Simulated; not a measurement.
# A series of single points on AlN

System: AlN (2 atoms in the cell).
Method: DFT r2SCAN, scalar-relativistic, plane waves, PAW, no spin polarisation.

The 5 runs differ only in the geometry, by a shift of atoms along one path in a fixed cell. The shift s is measured from run 3: N2 moves along the Cartesian direction (0.00, 0.00, −1.00), and Al1 with it in fixed proportion. The structure derives from a Materials Project entry.

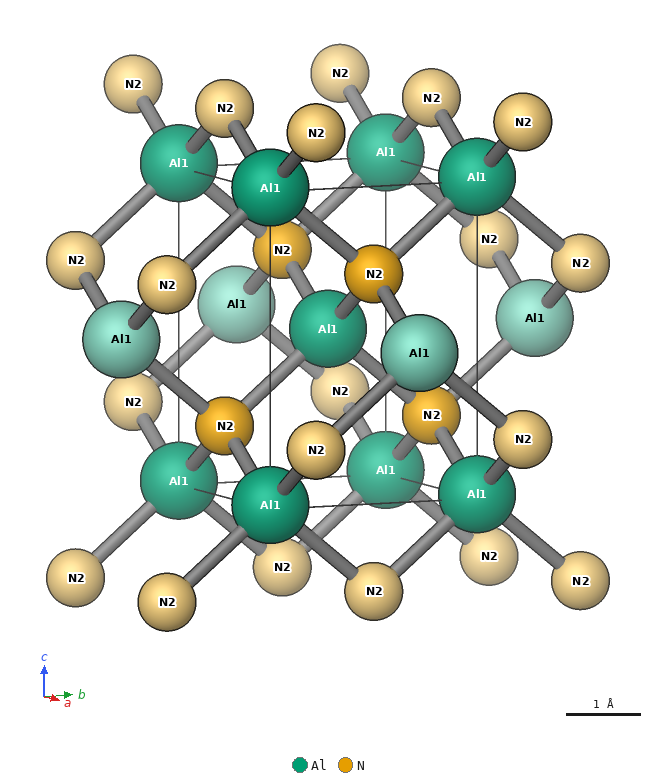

Figure 1. The structure of run 3 (ball-and-stick view of the cell 2 times as large as that of the calculation, set on its symmetry axes, seen slightly off an axis; neighbours outside the cell are drawn fainter; atoms are numbered from 1 in the order of the input).

## Input of run 3
```yaml
crystal:
  lattice:
    - [0.0, 2.1839935596, 2.1839935596]
    - [2.1839935596, 0.0, 2.1839935596]
    - [2.1839935596, 2.1839935596, 0.0]
  atoms:
    - { symbol: Al, position: [-0.0133705599, -0.0133705599, 0.0133705599] }
    - { symbol: "N", position: [0.7757555705, 0.7757555705, 0.7242444295] }
basis:
  ecutwfc: 500
kpoints:
  mp_grid: { grid: [10, 10, 10] }
hamiltonian:
  xc: r2scan
scf:
  occupations: { method: gaussian, width: 0.05 }
output:
  forces: true
  stress: true
  eigenvalues: true
```

Command:
```bash
dft run input.yaml --threads 2 --pin off --max-ram 5120MiB --backend cpu --events-out ev --progress --plain --runs-dir out
```

Lattice vectors (Å) and fractional positions of run 3:
```
   0.000000    2.183994    2.183994
   2.183994    0.000000    2.183994
   2.183994    2.183994    0.000000
Al -0.013371 -0.013371  0.013371
N   0.775756  0.775756  0.724244
```

Run 4 differs from it as follows:
```diff
-    - { symbol: Al, position: [-0.0133705599, -0.0133705599, 0.0133705599] }
-    - { symbol: "N", position: [0.7757555705, 0.7757555705, 0.7242444295] }
+    - { symbol: Al, position: [-0.0089137066, -0.0089137066, 0.0089137066] }
+    - { symbol: "N", position: [0.7671703803, 0.7671703803, 0.7328296197] }
```

## Results, with one run withheld

| run | shift s of N2 (Å) | free energy per atom, from the lowest run given (meV) | pressure (GPa) | gap on the mesh (eV) | force along the path (eV/Å) |
| --- | --- | --- | --- | --- | --- |
| 1 | −0.1125 | 399.99 | 14.21 | 3.11 | 6.872 |
| 2 | −0.0750 | 279.49 | 10.12 | 3.23 | 5.958 |
| 3 | 0.0000 | 95.68 | 3.90 | 3.49 | 3.777 |
| 4 | 0.0375 | ? | ? | ? | ? |
| 5 | 0.0750 | 0.00 | 0.67 | 3.79 | 1.292 |

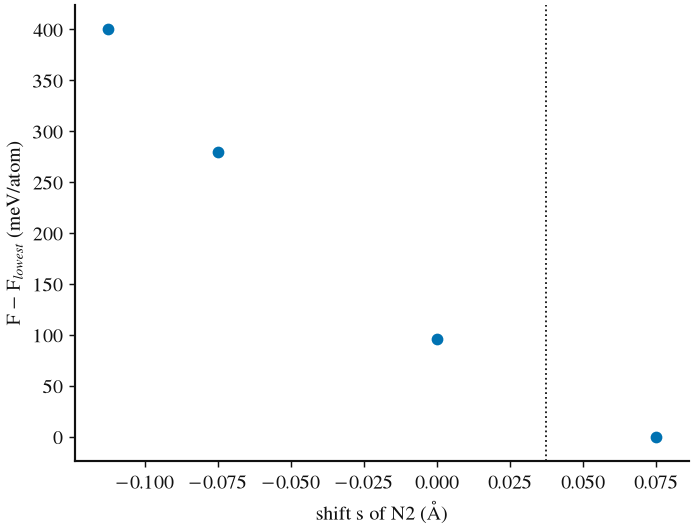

Figure 2. Free energy per atom of the runs given; the dotted line marks run 4.

Fit the runs given and predict run 4.

A quadratic polynomial in the coordinate, fitted to the 4 runs given, misses them by at most 1.34 meV per atom. With x = s + 0.0281, it reads F = 154.68 − 2279.4 x + 7531.4 x² (meV per atom). At run 4 it gives 37.56 meV per atom, and the run itself gives 36.17. The slope of the fit gives a force −dF/ds of 2.583 eV/Å along the path (summed over the atoms that move), and the printed forces give 2.560 eV/Å. The fit has no minimum inside this range. The gap on the mesh goes, without turning, from 3.11 eV in run 1 to 3.79 eV in run 5; run 4 has 3.64 eV. These are gaps of this functional on this mesh, which can miss the band edges; they aren't the measured gap.

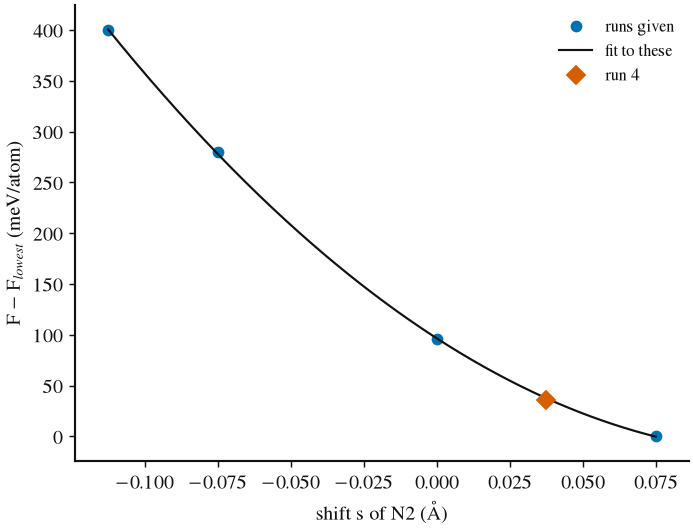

Figure 3. The fit and the withheld run.

## Output, shortened to warnings, some set-up lines, iterations and results (run 4)
```
Basis set: ecut = 500 eV, 531 PW (Γ), exchange–correlation on 96×96×96 points (64 copies of the dense FFT grid, shifted against one another)
Symmetry: 4 space group operations
k-points: 171 of 1000 (time reversal used)
Initial density: superposition of atomic densities (neutral atoms: chi_scale 0, normalization atom), corrected by the library's trained network
[...]
SCF iter   1: F=—  HF=-928.270695 eV  |F-HF|=—  |Δ(HF+E_count)|=         —  Δρ=6.99e-3  dr2=1.10e-2  dr2_τ=1.59e-1  ethr=1.77e-3  ⟨swp⟩=4.8  Hψ=10193  notcnv=0
SCF iter   2: F=—  HF=-928.340743 eV  |F-HF|=—  |Δ(HF+E_count)|=   7.00e-2  Δρ=4.61e-3  dr2=1.92e-3  dr2_τ=2.07e-4  ethr=1.38e-4  ⟨swp⟩=2.1  Hψ=4129  notcnv=0
SCF iter   3: F=—  HF=-928.340577 eV  |F-HF|=—  |Δ(HF+E_count)|=   1.65e-4  Δρ=1.09e-3  dr2=1.60e-4  dr2_τ=3.70e-5  ethr=2.41e-5  ⟨swp⟩=1.1  Hψ=1381  notcnv=0
SCF iter   4: F=—  HF=-928.340555 eV  |F-HF|=—  |Δ(HF+E_count)|=   2.23e-5  Δρ=2.15e-4  dr2=1.05e-5  dr2_τ=5.84e-7  ethr=2.00e-6  ⟨swp⟩=2.1  Hψ=2063  notcnv=0
SCF iter   5: F=—  HF=-928.340553 eV  |F-HF|=—  |Δ(HF+E_count)|=   2.47e-6  Δρ=4.70e-5  dr2=5.29e-7  dr2_τ=4.26e-8  ethr=1.31e-7  ⟨swp⟩=2.6  Hψ=1992  notcnv=0
SCF iter   6: F=-928.340553 eV  HF=-928.340553 eV  |F-HF|=2.59e-8  |Δ(HF+E_count)|=   2.76e-8  Δρ=1.59e-5  dr2=6.20e-8  dr2_τ=1.07e-9  ethr=1.25e-9  ⟨swp⟩=5.0  Hψ=6889  …
SCF 1 converged in 6 iterations: F = -928.340553 eV  dr2 = 6.20e-8
SCF converged after 6 iterations
Free energy (F): -928.340553 eV
Harris-Foulkes:  -928.340553 eV  (|F-HF|=2.59e-8)
Internal energy: -928.340553 eV  (E = F + TS)
E sigma→0 (E₀):  -928.340553 eV
Fermi energy:    8.815373 eV
--- Per-component energies (eV) ---
  E_band       = 11.464452
  E_kinetic    = 160.676286
  E_local      = -224.003072  (includes V_loc(G=0)·N_el)
  E_nonlocal   = 54.437861
  E_hartree    = 78.355152
  E_xc         = -98.865900
  E_vxc        = -119.165488  (∫ρ·V_xc dr)
  E_paw        = -602.527255  (= ΣΔE_a)
  E_vpaw       = -23.585136  (= ΣTr[D̂ρ^β])
  E_aug_tail   = 0.000016  (compensation charges beyond the density's cutoff)
  E_vtau       = 6.397560  (kinetic-family band-sum trace: ∫τ·v_τ [+ j·A + Jᵃ·Aᵃ] dr)
  E_ewald      = -296.323968
  E_core_change = -0.089673  (= ΣΔE_core)
  E_smearing   = -0.000000  (= −TS)
  E_closure    = 0.000000  (closes the sum)
  Σ components = -928.340553   (vs F -928.340553, Δ=0.00e0)
--- Forces (eV/Å), atoms counted from 1 ---
  atom   1  Al    -0.00000000     0.00000000     1.68504139
  atom   2  N      0.00000000    -0.00000000    -1.68508720
  max |Σ_I F_I| component: 4.58e-5 eV/Å
--- Stress (GPa, compression-positive) ---
        2.735607       7.737422       0.000000
        7.737422       2.735607       0.000000
        0.000000       0.000000       0.192820
  P = ⅓ Tr σ = 1.8880 GPa (18.880 kbar)
```

Timing: 5 timed runs behind this (r2SCAN single point; inputs of 2 atoms) took 6.4 to 7.8 s of wall time each (median 7.6 s), on 2 threads of Intel Xeon at 2.5 GHz (Skylake/Cascade Lake). The hosts were shared, and the program was a development build.
